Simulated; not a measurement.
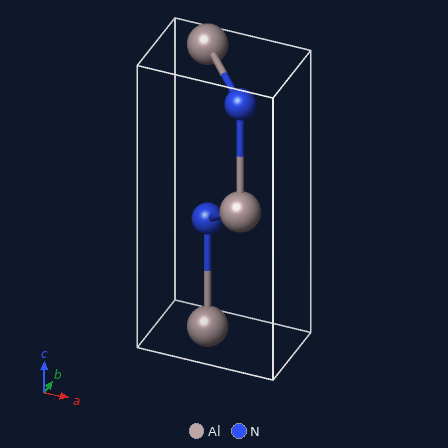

System: AlN, space group P6_3mc (No. 186). The picture shows the cell.

Structure:
```yaml
crystal:
  lattice:
    - [3.10667, 0.00000, 0.00000]
    - [-1.55333, 2.69045, 0.00000]
    - [0.00000, 0.00000, 4.97840]
  atoms:
    - { symbol: Al, position: [0.33333, 0.66667, 0.00169] }
    - { symbol: Al, position: [0.66667, 0.33333, 0.50169] }
    - { symbol: N, position: [0.33333, 0.66667, 0.38331] }
    - { symbol: N, position: [0.66667, 0.33333, 0.88331] }
```

Computed with an electronic-structure code: one atom of a crystal moved over a plane, all else fixed, by plane-wave density functional theory with PAW datasets, free energies less that of the undisturbed cell. Level: r2SCAN, no spin polarisation.

```csv
setting,value
wave cutoff,500 eV
k mesh,12×12×6
occupations,Gaussian
smearing width,0.05 eV
k shift,"(0, 0, 0) (mesh steps)"
start,relaxed
moved atom,1
direction 1,"(1, 0, 0) (Cartesian unit vector)"
direction 2,"(0, 0, 1) (Cartesian unit vector)"
```

What does the calculation give for the map of the energy change over displacement d2 and displacement d1? The grid: displacement d2 −0.45, −0.225, 0, 0.225, 0.45 Å; displacement d1 −0.45, −0.225, 0, 0.225, 0.45 Å.

At the origin the energy is lower than all eight neighbouring grid points, so a minimum lies at or close to the given structure. The energy change is least, 0.00 eV/cell, at displacement d2 of 0 Å and displacement d1 of 0 Å, and largest, 4.52 eV/cell, at displacement d2 of −0.45 Å and displacement d1 of −0.45 Å (and at equivalent points).

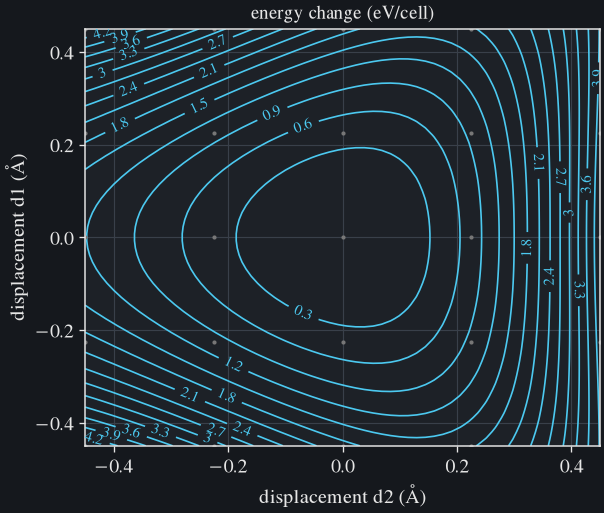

Timing: 15 of the runs behind this (r2SCAN single point; inputs of 4 atoms) took 5.6 to 32 s of wall time each (median 23 s), on 2 threads of Arm Neoverse V2. Launch command: `dft run input.yaml --threads 2 --pin off --max-ram 5120MiB --backend cpu --events-out ev --progress --plain --runs-dir out`. The hosts were shared with other jobs. The program was a development build.
